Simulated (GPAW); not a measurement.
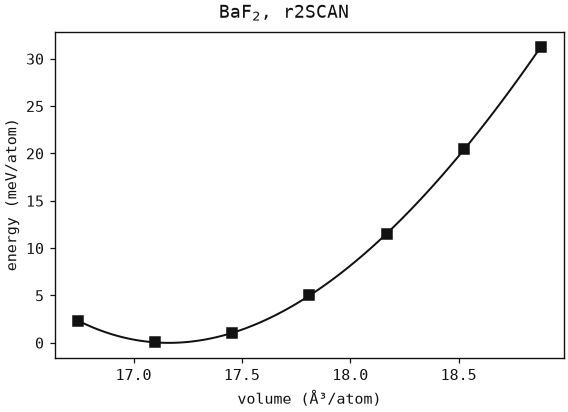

The figure shows the energy against volume for BaF₂, space group P6_3/mmc (No. 194).

Cell as given: a = 4.455 Å, b = 4.455 Å, c = 6.217 Å, α = 90.00°, β = 90.00°, γ = 120.00°; 6 atoms.

How it was computed, with GPAW 26.7.0: PAW DFT in plane waves, on a grid or in atomic orbitals, no spin polarisation; energies at scaled volumes of the given cell, shape and fractions fixed, counted from the fit's minimum, third-order Birch-Murnaghan fit. Level: r2SCAN.

- k mesh: 5×5×3
- occupations: Fermi–Dirac
- smearing width: 0.05 eV
- potentials: GPAW PAW data sets (gpaw data 1.2.1)
- wave cutoff: 800 eV
- program settings: basis pw

This calculation gives: equilibrium volume 17.16 Å³/atom and bulk modulus 70.1 GPa.

Now F is replaced by H on all its sites, which gives BaH₂ in the same structure. The second calculation uses wave cutoff 600 eV and k mesh 6×6×4. Predict the effect.

The equilibrium volume rises from 17.16 to 17.31 Å³/atom (+0.9 %) and the bulk modulus falls from 70.1 to 35.6 GPa (−49 %).

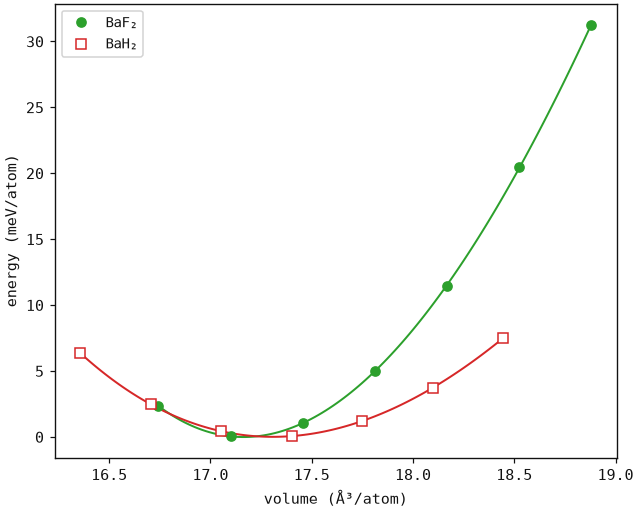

The two results together.

For both, limits of the calculation: the fit and the printed pressures may not fully agree, or the minimum may lie near the end of the range; the atomic fractions, and in a volume scan the shape, are frozen while scaling, which makes layered, chain and framework solids too stiff.

V0 and the bulk modulus come from third-order Birch–Murnaghan fits.

Of two timed runs behind this (r2SCAN equation of state; inputs of 6 atoms), the shorter took 4.3 min of wall time and the longer 6.8 min, on 4 MPI ranks of Arm Neoverse N1 or Arm Neoverse V2. The hosts were shared, so the times are rough.
